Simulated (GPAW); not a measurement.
# Zn (Im-3m) in GPAW: reference runs

Reference runs on Zn: the cell as given and a disturbed copy.

Everything below comes from runs of GPAW 26.7.0. Logs are shortened: lines on timing, memory, paths and dates and some standing lists are left out, and cuts for length are marked. The log counts tension as positive stress, the text compression.

## (1) Starting point

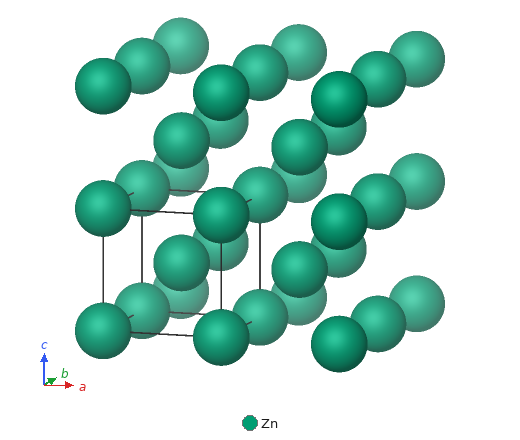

The structure, seen slightly off an axis (zinc teal).

This isn't the form of Zn at room conditions, which is hcp.

## (2) Single point, PBE

run.py reads:

```python
from ase import Atoms
from ase.dft.bandgap import bandgap
from ase.io import write
from ase.units import Bohr, GPa
from gpaw import GPAW, PW
from gpaw.elf import elf_from_dft_calculation

atoms = Atoms(['Zn'],
              cell=[[-1.569037, 1.569037, 1.569037],
                    [1.569037, -1.569037, 1.569037],
                    [1.569037, 1.569037, -1.569037]],
              scaled_positions=[[0.0, 0.0, 0.0]],
              pbc=True)

calc = GPAW(mode=PW(600),
            xc='PBE',
            kpts={'size': (12, 12, 12), 'gamma': True},
            occupations={'name': 'fermi-dirac', 'width': 0.05},
            nbands=13,
            convergence={'density': 1e-05, 'energy': 1e-05},
            maxiter=150,
            txt='gpaw.txt')
atoms.calc = calc
energy = atoms.get_potential_energy()
forces = atoms.get_forces()
stress = atoms.get_stress()
calc.write('gs.gpw')
write('result.traj', atoms)
print(f'Energy: {energy:.6f} eV')
print('Forces (eV/A):')
print(forces.round(4))
print('Stress (GPa):', (stress / GPa).round(3))
print('Fermi level:', round(calc.get_fermi_level(), 4), 'eV')
print(f'Gap: {bandgap(calc)[0]:.4f} eV, direct: {bandgap(calc, direct=True)[0]:.4f} eV')

# fields on the real-space grid
write('density.cube', atoms, data=calc.get_pseudo_density() * Bohr**3)
write('potential.cube', atoms, data=calc.get_electrostatic_potential())
write('elf.cube', atoms, data=elf_from_dft_calculation(calc).data)
```

Potentials or basis: GPAW PAW data sets (gpaw-data 1.2.1), pw.

The run is started by

```sh
$ OMP_NUM_THREADS=1 python run.py
```

gpaw.txt:

```text
__  _  _
 | _ |_)|_||  |
 |__||  | ||/\| - 26.7.0

Input parameters:
  mode=PW(ecut=600.0),
  convergence={'density': 1e-05, 'energy': 1e-05},
  kpts=MonkhorstPack(size=(12, 12, 12), gamma=True),
  maxiter=150,
  nbands=13,
  occupations=Occupations(name='fermi-dirac', width=0.05),
  xc=XC(name='PBE')

Diagonalizing LCAO Hamiltonian
Converting LCAO to pw mode

       Zn

Atoms  # Å, Bohr magnetons
|   | symbol |        x |        y |        z |    initial magnetic moments |
|---|--------|----------|----------|----------|-----------------------------|
| 0 |     Zn | 0.000000 | 0.000000 | 0.000000 | ( 0.0000,  0.0000,  0.0000) |

Unit cell  # Å
| periodic |         x |         y |         z |  lengths |     angles |
|----------|-----------|-----------|-----------|----------|------------|
|      yes | -1.569037 |  1.569037 |  1.569037 | 2.717652 | 109.471221 |
|      yes |  1.569037 | -1.569037 |  1.569037 | 2.717652 | 109.471221 |
|      yes |  1.569037 |  1.569037 | -1.569037 | 2.717652 | 109.471221 |

Number of symmetries: 48
Symmetry operations  # r_c * U_cc + t_c -> r_c
|    | kind |            matrix            |
|----|------|------------------------------|
|  0 |  σ   |  1, 1, 1,  0, 0,-1,  0,-1, 0 |
|  1 |  C4  |  1, 1, 1,  0, 0,-1, -1, 0, 0 |
|  2 |  C2  |  1, 1, 1,  0,-1, 0,  0, 0,-1 |
|  3 |  S6  |  1, 1, 1,  0,-1, 0, -1, 0, 0 |
|  4 |  S6  |  1, 1, 1, -1, 0, 0,  0, 0,-1 |
|  5 |  C4  |  1, 1, 1, -1, 0, 0,  0,-1, 0 |
|  6 |  E   |  1, 0, 0,  0, 1, 0,  0, 0, 1 |
|  7 |  σ   |  1, 0, 0,  0, 1, 0, -1,-1,-1 |
|  8 |  σ   |  1, 0, 0,  0, 0, 1,  0, 1, 0 |
|  9 |  C3  |  1, 0, 0,  0, 0, 1, -1,-1,-1 |
| 10 |  C3  |  1, 0, 0, -1,-1,-1,  0, 1, 0 |
| 11 |  σ   |  1, 0, 0, -1,-1,-1,  0, 0, 1 |
| 12 |  σ   |  0, 1, 0,  1, 0, 0,  0, 0, 1 |
| 13 |  C2  |  0, 1, 0,  1, 0, 0, -1,-1,-1 |
| 14 |  C3  |  0, 1, 0,  0, 0, 1,  1, 0, 0 |
| 15 |  S4  |  0, 1, 0,  0, 0, 1, -1,-1,-1 |
| 16 |  S4  |  0, 1, 0, -1,-1,-1,  1, 0, 0 |
| 17 |  C3  |  0, 1, 0, -1,-1,-1,  0, 0, 1 |
| 18 |  C3  |  0, 0, 1,  1, 0, 0,  0, 1, 0 |
| 19 |  S4  |  0, 0, 1,  1, 0, 0, -1,-1,-1 |
| 20 |  σ   |  0, 0, 1,  0, 1, 0,  1, 0, 0 |
| 21 |  C3  |  0, 0, 1,  0, 1, 0, -1,-1,-1 |
| 22 |  C2  |  0, 0, 1, -1,-1,-1,  1, 0, 0 |
| 23 |  S4  |  0, 0, 1, -1,-1,-1,  0, 1, 0 |
| 24 |  C4  |  0, 0,-1,  1, 1, 1,  0,-1, 0 |
| 25 |  σ   |  0, 0,-1,  1, 1, 1, -1, 0, 0 |
| 26 |  S6  |  0, 0,-1,  0,-1, 0,  1, 1, 1 |
| 27 |  C2  |  0, 0,-1,  0,-1, 0, -1, 0, 0 |
| 28 |  C4  |  0, 0,-1, -1, 0, 0,  1, 1, 1 |
| 29 |  S6  |  0, 0,-1, -1, 0, 0,  0,-1, 0 |
| 30 |  S6  |  0,-1, 0,  1, 1, 1,  0, 0,-1 |
| 31 |  C4  |  0,-1, 0,  1, 1, 1, -1, 0, 0 |
| 32 |  C4  |  0,-1, 0,  0, 0,-1,  1, 1, 1 |
| 33 |  S6  |  0,-1, 0,  0, 0,-1, -1, 0, 0 |
| 34 |  σ   |  0,-1, 0, -1, 0, 0,  1, 1, 1 |
| 35 |  C2  |  0,-1, 0, -1, 0, 0,  0, 0,-1 |
| 36 |  C2  | -1, 0, 0,  1, 1, 1,  0, 0,-1 |
| 37 |  S6  | -1, 0, 0,  1, 1, 1,  0,-1, 0 |
| 38 |  S6  | -1, 0, 0,  0, 0,-1,  1, 1, 1 |
| 39 |  C2  | -1, 0, 0,  0, 0,-1,  0,-1, 0 |
| 40 |  C2  | -1, 0, 0,  0,-1, 0,  1, 1, 1 |
| 41 |  i   | -1, 0, 0,  0,-1, 0,  0, 0,-1 |
| 42 |  S4  | -1,-1,-1,  1, 0, 0,  0, 1, 0 |
| 43 |  C3  | -1,-1,-1,  1, 0, 0,  0, 0, 1 |
| 44 |  C3  | -1,-1,-1,  0, 1, 0,  1, 0, 0 |
| 45 |  σ   | -1,-1,-1,  0, 1, 0,  0, 0, 1 |
| 46 |  S4  | -1,-1,-1,  0, 0, 1,  1, 0, 0 |
| 47 |  C2  | -1,-1,-1,  0, 0, 1,  0, 1, 0 |

BZ-sampling:
  Number of BZ points: 1728
  Number of IBZ points: 72

  Monkhorst-Pack size: [12, 12, 12]
  Monkhorst-Pack shift: [0.041666666666666664, 0.041666666666666664, 0.041666666666666664]

K-points  # in reciprocal-cell coordinates
|     |                                coordinates |     weight |
|-----|--------------------------------------------|------------|
|   0 | ( -0.00000000,  -0.00000000,  -0.00000000) | 0.00057870 |
|   1 | (  0.08333333,  -0.00000000,  -0.00000000) | 0.00694444 |
|   2 | (  0.08333333,   0.08333333,  -0.08333333) | 0.00347222 |
|   3 | (  0.16666667,  -0.00000000,  -0.08333333) | 0.01388889 |
|   4 | (  0.16666667,  -0.00000000,  -0.00000000) | 0.00694444 |
|   5 | (  0.16666667,   0.08333333,  -0.08333333) | 0.01388889 |
|   6 | (  0.16666667,   0.16666667,  -0.16666667) | 0.00347222 |
|   7 | (  0.25000000,  -0.08333333,  -0.08333333) | 0.00462963 |
|   8 | (  0.25000000,  -0.00000000,  -0.08333333) | 0.02777778 |
|   9 | (  0.25000000,  -0.00000000,  -0.00000000) | 0.00694444 |
| ... |                                            |            |
|  71 | (  0.50000000,   0.50000000,   0.50000000) | 0.00057870 |

Plane wave coefficients: 533
Cutoff: 600.0 eV

Spin-components: 1 (collinear spins)
Bands:           13
Projectors:      6
Spin-degeneracy: 2
Datatype:        complex128

Density:
  Valence electrons: 12.0
  Components: 1
  Grid points: [16 16 16]
  Charge: 0.0  # |e|

Potential:
  Grid points: [16 16 16]

species:
  Zn:
    name:    Zinc
    Z:       30.0
    valence: 12
    core:    18
    charge:  0.0  # [|e|]
    compensation charges:
      type: gauss
      rc: 0.37  # [Å]
      lmax: 2
    cutoffs:
      filter: 2.14  # [Å]
      core: 2.28  # [Å]
    projectors
    | kind |    occ | energy [eV] | rcut [Å] |
    |------|--------|-------------|----------|
    |   4s |  2.000 |      -5.977 |    1.286 |
    |   4p |  0.000 |      -1.117 |    1.270 |
    |   3d | 10.000 |     -10.142 |    1.180 |
    |    s |        |      21.234 |    1.286 |
    |    p |        |      26.095 |    1.270 |
    |    d |        |      17.070 |    1.180 |

    Using partial waves for Zn as LCAO basis

Reference energy: -48861.326653  # eV

eigensolver:
  PPCG
  Converge bands: occupied
  niter=2

density mixing:
  MSR1-Mixer
  Pratt-step length: 0.05
  Maximum mixing coefficient: 0.75
  Old densities: 10
  SVD Regularization: 0.005
  Good broyden scale: 1.0
  Trust region scale: 1.0
  Backstep threshold: 4.0
  History deletion threshold: 6.0
  Fourier metric: weight=20.0, sigma=0.015

occupation numbers:
  Fermi-Dirac:
    width: 0.0500  # eV

poisson solver:
  ecut: 4800.0  # eV

xc functional:
  name: PBE with 2 nearest neighbor stencil

convergence criteria:
- Maximum integral of absolute [dens]ity change: 1e-05 electrons / valence electron
- Maximum [total energy] change in last 3 cyles: 1e-05 eV / valence electron
- Maximum integral of absolute [eigenst]ate change: 4e-08 eV^2 / valence electron
maximum number of iterations: 150

SCF iterations
|iter     | |      energy | eigst |  dens |
|---------|-|-------------|-------|-------|
|iter:   1| |   -1.169868 | -0.08 |       |
|iter:   2| |   -1.147863 | -3.05 | -1.42 |
|iter:   3| |   -1.096390 | -1.96 | -1.47 |
|iter:   4| |   -1.098440 | -3.34 | -1.91 |
|iter:   5| |   -1.098886 | -3.28 | -2.27 |
|iter:   6| |   -1.098913 | -5.28 | -3.74 |
|iter:   7| |   -1.098916c| -5.75 | -3.78 |
|iter:   8| |   -1.098916c| -8.32c| -4.97 |
|iter:   9| |   -1.098916c| -8.92c| -5.36c|

Converged in 9 steps
Energy contributions relative to reference atoms: (reference = -48861.326653)

Energy contributions:
  Kinetic:          -1.039188
  Coulomb:           2.634298
  Zero:             -0.024489
  External:          0.000000
  Xc:               -2.667686
  Entropy:          -0.003704
  Spinorbit:         0.000000
  ----------------------------
  Free energy:      -1.100768
  Extrapolated:     -1.098916

dipole moment: (-3.013053, -3.013053, -3.013053)  # |e|*Ang

Fermi level: 6.557
Eigenvalues  # (at kpt = [-0.000, -0.000, -0.000])
| band index |      eig [eV] | occ [0-2] |
|------------|---------------|-----------|
|          0 |        -3.744 |     2.000 |
|          1 |        -1.133 |     2.000 |
|          2 |        -1.133 |     2.000 |
|          3 |        -1.133 |     2.000 |
|          4 |        -0.642 |     2.000 |
|          5 |        -0.642 |     2.000 |
|          6 |        25.544 |     0.000 |
|          7 |        25.544 |     0.000 |
|          8 |        25.544 |     0.000 |
|          9 |        27.070 |     0.000 |
|         10 |        27.070 |     0.000 |
|         11 |        27.070 |     0.000 |
|         12 |        28.503 |     0.000 |

No gap
No difference between direct/indirect transitions

Forces  # eV/Ang
|       x |        y |       z |
|---------|----------|---------|
| 0.00000 | -0.00000 | 0.00000 |  # Zn   0

Stress tensor  # eV/Ang^3
|        x |         y |         z |
|----------|-----------|-----------|
| 0.004440 |  0.000000 |  0.000000 |
| 0.000000 |  0.004440 | -0.000000 |
| 0.000000 | -0.000000 |  0.004440 |

# Writing to gs.gpw (mode='')
```

Wall time 12 s (1 thread of Arm Neoverse V1, shared host); peak memory 0.13 GiB.

What came out:

```
Free energy            : -1.1008 eV
Pressure               : -0.7 GPa
Band gap on the k mesh : none (metal or under the smearing width)
```

The maps below are laid out on the conventional cell.

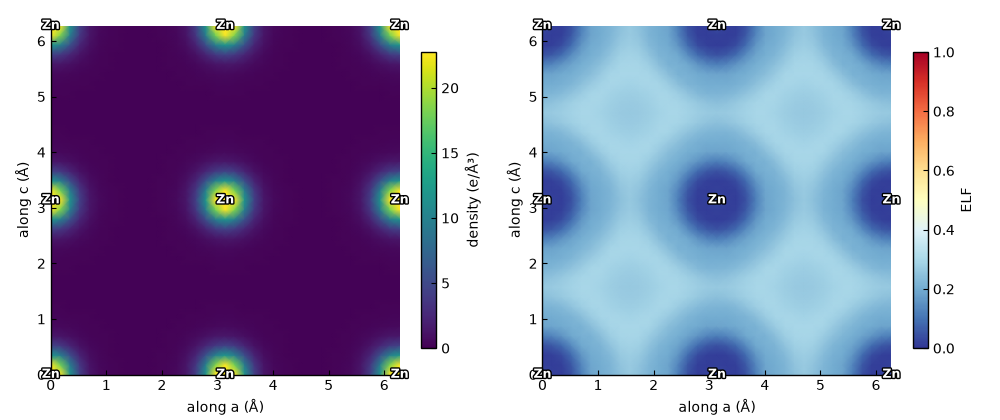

Density (left) and ELF (right) in the ac plane at y = 0.000 (fractional), which holds Zn. Only atoms in the plane are labelled; the density scale stops at 22.75 e/Å³. Both are smooth PAW fields of the valence electrons: close to the nuclei they are not physical.

## (3) Single point, PBE (cell strained at random at fixed volume)

run.py reads:

```python
from ase.dft.bandgap import bandgap
from ase.io import read, write
from ase.units import GPa
from gpaw import GPAW, PW

atoms = read('Zn.xyz')

calc = GPAW(mode=PW(600),
            xc='PBE',
            kpts={'size': (12, 12, 12), 'gamma': True},
            occupations={'name': 'fermi-dirac', 'width': 0.05},
            nbands=13,
            convergence={'density': 1e-05, 'energy': 1e-05},
            maxiter=150,
            txt='gpaw.txt')
atoms.calc = calc
energy = atoms.get_potential_energy()
forces = atoms.get_forces()
stress = atoms.get_stress()
calc.write('gs.gpw')
write('result.traj', atoms)
print(f'Energy: {energy:.6f} eV')
print('Forces (eV/A):')
print(forces.round(4))
print('Stress (GPa):', (stress / GPa).round(3))
print('Fermi level:', round(calc.get_fermi_level(), 4), 'eV')
print(f'Gap: {bandgap(calc)[0]:.4f} eV, direct: {bandgap(calc, direct=True)[0]:.4f} eV')
```

Zn.xyz reads:

```xyz
1
Lattice="-1.5271390000 1.5617310000 1.5269050000 1.4864710000 -1.6587790000 1.5832850000 1.5658470000 1.6974880000 -1.6239530000" Properties=species:S:1:pos:R:3 pbc="T T T"
Zn    -0.0200253581      0.0571981531      0.0049913173
```

Potentials or basis: GPAW PAW data sets (gpaw-data 1.2.1), pw.

The run is started by

```sh
$ OMP_NUM_THREADS=1 python run.py
```

gpaw.txt:

```text
__  _  _
 | _ |_)|_||  |
 |__||  | ||/\| - 26.7.0

Input parameters:
  mode=PW(ecut=600.0),
  convergence={'density': 1e-05, 'energy': 1e-05},
  kpts=MonkhorstPack(size=(12, 12, 12), gamma=True),
  maxiter=150,
  nbands=13,
  occupations=Occupations(name='fermi-dirac', width=0.05),
  xc=XC(name='PBE')

Diagonalizing LCAO Hamiltonian
Converting LCAO to pw mode

       Zn

Atoms  # Å, Bohr magnetons
|   | symbol |         x |        y |        z |    initial magnetic moments |
|---|--------|-----------|----------|----------|-----------------------------|
| 0 |     Zn | -0.020025 | 0.057198 | 0.004991 | ( 0.0000,  0.0000,  0.0000) |

Unit cell  # Å
| periodic |         x |         y |         z |  lengths |     angles |
|----------|-----------|-----------|-----------|----------|------------|
|      yes | -1.527139 |  1.561731 |  1.526905 | 2.665070 | 113.361916 |
|      yes |  1.486471 | -1.658779 |  1.583285 | 2.732752 | 107.159658 |
|      yes |  1.565847 |  1.697488 | -1.623953 | 2.823219 | 109.600027 |

Number of symmetries: 1
Symmetry operations  # r_c * U_cc + t_c -> r_c
|   | kind |            matrix            |
|---|------|------------------------------|
| 0 |  E   |  1, 0, 0,  0, 1, 0,  0, 0, 1 |

BZ-sampling:
  Number of BZ points: 1728
  Number of IBZ points: 868

  Monkhorst-Pack size: [12, 12, 12]
  Monkhorst-Pack shift: [0.041666666666666664, 0.041666666666666664, 0.041666666666666664]

K-points  # in reciprocal-cell coordinates
|     |                                coordinates |     weight |
[... 86 lines left out ...]

convergence criteria:
- Maximum integral of absolute [dens]ity change: 1e-05 electrons / valence electron
- Maximum [total energy] change in last 3 cyles: 1e-05 eV / valence electron
- Maximum integral of absolute [eigenst]ate change: 4e-08 eV^2 / valence electron
maximum number of iterations: 150

SCF iterations
|iter     | |      energy | eigst |  dens |
|---------|-|-------------|-------|-------|
|iter:   1| |   -1.177873 | -0.05 |       |
|iter:   2| |   -1.155685 | -3.05 | -1.42 |
|iter:   3| |   -1.103789 | -1.96 | -1.47 |
|iter:   4| |   -1.105890 | -3.34 | -1.91 |
|iter:   5| |   -1.106360 | -3.29 | -2.27 |
|iter:   6| |   -1.106388 | -5.28 | -3.73 |
|iter:   7| |   -1.106393c| -5.75 | -3.78 |
|iter:   8| |   -1.106393c| -8.26c| -4.93 |
|iter:   9| |   -1.106393c| -8.89c| -5.34c|

Converged in 9 steps
Energy contributions relative to reference atoms: (reference = -48861.326653)

Energy contributions:
  Kinetic:          -1.052091
  Coulomb:           2.641190
  Zero:             -0.024473
  External:          0.000000
  Xc:               -2.669640
  Entropy:          -0.002759
  Spinorbit:         0.000000
  ----------------------------
  Free energy:      -1.107773
  Extrapolated:     -1.106393

dipole moment: (2.695981, -9.193852, 3.247833)  # |e|*Ang

Fermi level: 6.641
Eigenvalues  # (at kpt = [-0.000, -0.000, -0.000])
| band index |      eig [eV] | occ [0-2] |
|------------|---------------|-----------|
|          0 |        -3.747 |     2.000 |
|          1 |        -1.229 |     2.000 |
|          2 |        -1.201 |     2.000 |
|          3 |        -0.996 |     2.000 |
|          4 |        -0.687 |     2.000 |
|          5 |        -0.606 |     2.000 |
|          6 |        23.514 |     0.000 |
|          7 |        25.254 |     0.000 |
|          8 |        26.108 |     0.000 |
|          9 |        26.641 |     0.000 |
|         10 |        27.307 |     0.000 |
|         11 |        27.667 |     0.000 |
|         12 |        28.071 |     0.000 |

No gap
No difference between direct/indirect transitions

Forces  # eV/Ang
|        x |        y |        z |
|----------|----------|----------|
| -0.00000 | -0.00000 | -0.00000 |  # Zn   0

Stress tensor  # eV/Ang^3
|         x |         y |         z |
|-----------|-----------|-----------|
|  0.010026 | -0.003406 | -0.001542 |
| -0.003406 | -0.001312 |  0.007453 |
| -0.001542 |  0.007453 | -0.000263 |

# Writing to gs.gpw (mode='')
```

stdout:

```text
Energy: -1.106393 eV
Forces (eV/A):
[[-0. -0. -0.]]
Stress (GPa): [ 1.606 -0.21  -0.042  1.194 -0.247 -0.546]
Fermi level: 6.6408 eV
Gap: 0.0000 eV, direct: 0.0000 eV
```

Run time: 1.8 min. Hardware: 1 thread of Arm Neoverse V1, shared host; peak memory 0.29 GiB.

What came out:

```
Free energy            : -1.1078 eV
Pressure               : -0.5 GPa
Band gap on the k mesh : none (metal or under the smearing width)
```
